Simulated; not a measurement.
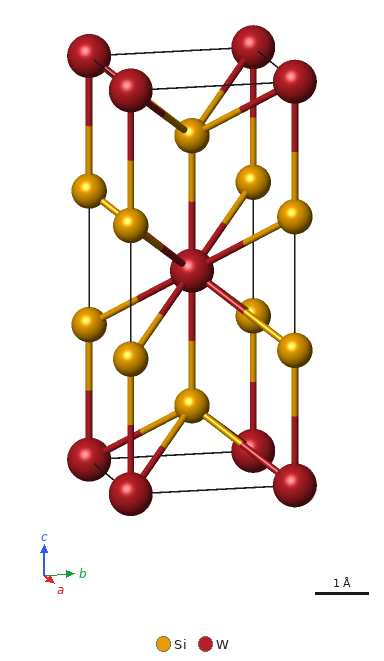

Lattice vibrations of crystalline Si2W, at the zone centre. A ball-and-stick model of the conventional cell (2 times the calculation's cell), seen slightly off an axis. Lengths and directions refer to the drawn axes.

Theory: DFT PBE, scalar-relativistic, plane waves, PAW. (plane-wave cutoff 420 eV; k-point mesh 20 × 20 × 20; occupations fermi dirac; smearing width 0.15 eV; no spin polarisation)

The frequencies depend somewhat on the k-mesh and the smearing.

List the optical modes.

Answer. The calculation's cell holds 3 atoms, so there are 6 optical modes, in 4 levels. The optical modes span E_u + A₂u + E_g + A₁g. No level is unstable.

```csv
level,symmetry,frequency (cm⁻¹),activity
1,E_u,253,infrared-active
2,A₂u,295,infrared-active
3,E_g,328,Raman-active
4,A₁g,432,Raman-active
```

In this calculation the crystal has no gap, so free carriers would screen its infrared response.

The displacement patterns (one member of each degenerate set):

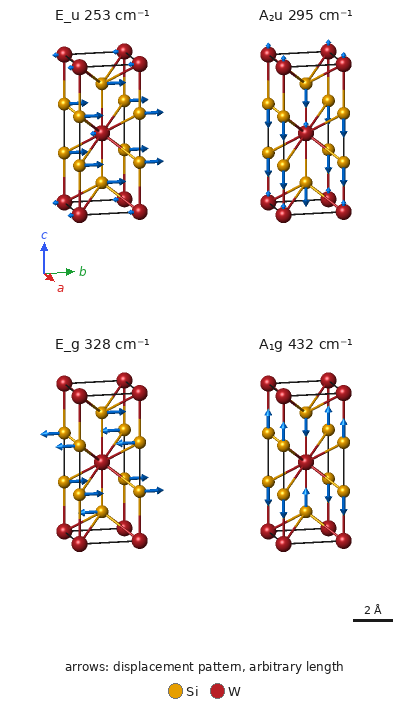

The PBE phonon run behind this needed 4.1 min (wall time) on one thread of AMD EPYC 9R45 (Zen 5), with a peak memory of 1.9 GiB. Launch command: `dft run input.yaml --threads 1 --pin off --max-ram 2560MiB --backend cpu --events-out ev --progress --plain --runs-dir out`. The host was shared, so the time is rough. The program was a development build.
